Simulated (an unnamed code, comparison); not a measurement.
System: NbAs₂ (monoclinic OsGe2-type), space group C2/m (No. 12).

Calculation (unnamed code): density functional and related methods for the ideal system with static nuclei, beside a published experiment.

- method: LDA
- wave cutoff: 420 eV
- k mesh: 12x12x6

The measurement: powder XRD, Rietveld refinement; powder.

What does the calculation give for the comparison of calculated and measured values of the lattice constant? The cases: a; b; c.

The mean deviation, computed less measured, is −0.092 Å and the mean absolute deviation 0.092 Å; every computed value is too low. The largest miss is that of a: 9.275 computed against 9.402 Å measured. The values, computed (measured): a 9.275 (9.402); b 3.343 (3.395); c 7.723 (7.821).

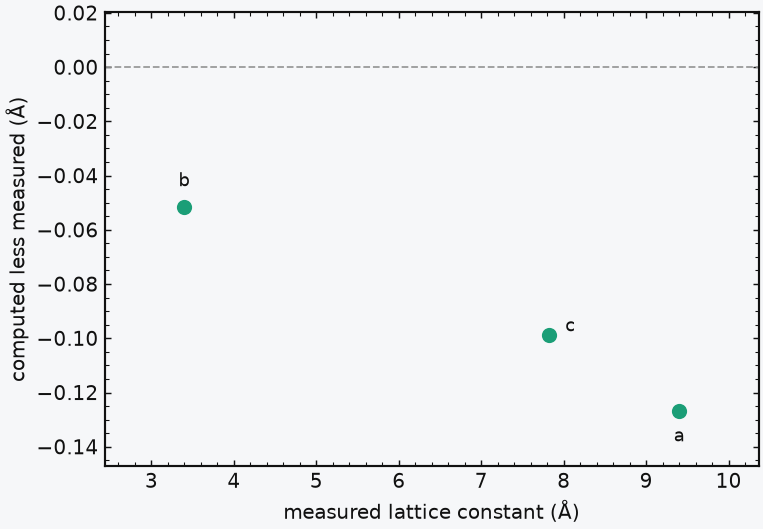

The deviations are plotted against the measured values.

Caveats: about the measurement of a: possible arsenic vacancies in the samples; measurement temperature not stated; same cell edge in the same C2/m setting; measured at an unstated temperature, computed for static nuclei; about the measurement of b: possible arsenic vacancies in the samples; measurement temperature not stated; same cell edge in the same C2/m setting; measured at an unstated temperature, computed for static nuclei; about the measurement of c: possible arsenic vacancies in the samples; measurement temperature not stated; same cell edge in the same C2/m setting; measured at an unstated temperature, computed for static nuclei.

Notes kept with the whole set of runs made for this paper; some concern runs or levels that aren't shown here:
- Warning in the output of PBE, cutoff lowered to 240 eV probe on 6×6×4, PBE, cutoff lowered to 240 eV relax on 12×12×6, PBE, cutoff lowered to 240 eV tightm on 12×12×6: Warning: basis.ecutwfc = 240 eV is below the records' recommended 420 eV, and the density's cutoff is lower with it unless basis.ecutrho_ratio is high enough to keep the records' density cutoff: compare with a run at a higher cutoff
- The HSE06 run 'single point' ended as timeout.
- The levels marked 'coarse k mesh' or 'cutoff lowered' are unconverged on purpose, to show what the saving costs.
- The runs used are flagged as follows: the cutoff lies below the one recommended for the datasets (PBE, cutoff lowered to 240 eV probe on 6×6×4, PBE, cutoff lowered to 240 eV relax on 12×12×6, PBE, cutoff lowered to 240 eV tightm on 12×12×6).
- The levels differ in their occupations: smearing of 0.15 eV for PBE, coarse k mesh, PBE, cutoff lowered to 240 eV, PBE, PBEsol; smearing of 0.1 eV for LDA, PBE+D3(BJ), r2SCAN.

Wall time of the runs with 6 atoms in the input, where recorded: PBEsol single point, 3.6 s on 4 threads; PBE single point (2 runs), 3.4 to 6.8 s each on 2 threads; PBE+D3(BJ) cell relaxation, 92 s on 4 threads; PBE cell relaxation (5 runs), 23 s to 7.1 min each on 2 to 4 threads; PBEsol cell relaxation (2 runs), 1.8 to 2.2 min each on 4 threads; LDA cell relaxation, 2.1 min on 4 threads; r2SCAN cell relaxation, 3.7 min on 4 threads. They ran on various Arm Neoverse and Intel Xeon processors. Launch command of the longest: `dft run input.yaml --threads 2 --pin off --max-ram 5120MiB --backend cpu --events-out ev --progress --plain --runs-dir out`. The times give a sense of scale, and aren't a controlled comparison. The hosts were shared with other jobs. The unnamed code was a development build.
